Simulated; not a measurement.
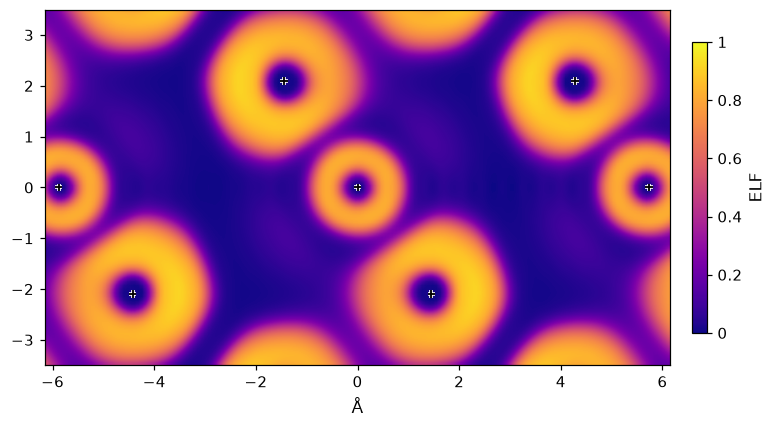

The electron localisation function on a plane through atoms (crosses mark nuclei in the plane).

These are results of DFT PBEsol, scalar-relativistic, plane waves, PAW, not measurements.

Candidates:
A. ZrS2, a = 3.63 Å, b = 3.63 Å, c = 11.61 Å, α = 90.00°, β = 90.00°, γ = 120.00°. Space group P-3m1.
B. PtPb, a = 2.92 Å, b = 2.92 Å, c = 8.50 Å, α = 90.00°, β = 90.00°, γ = 120.00°. Space group P6₃/mmc; computed pressure about 60 GPa in this cell.

### Which candidate gave the map?

Candidate A: ZrS2 on the (110) plane of the conventional cell, which holds Zr and S. Zr–S (2.55 Å): the ELF peaks at about 0.85 in the valence shell of S, 0.8 Å from its nucleus, and is about 0.40 at the midpoint.

Of two timed runs behind this (inputs of 4 to 6 atoms), the shorter took 5 s of wall time and the longer 2 min, on 1 to 2 threads of Arm Neoverse V1 or Arm Neoverse V2. The hosts were shared with other jobs. The program was a development build.
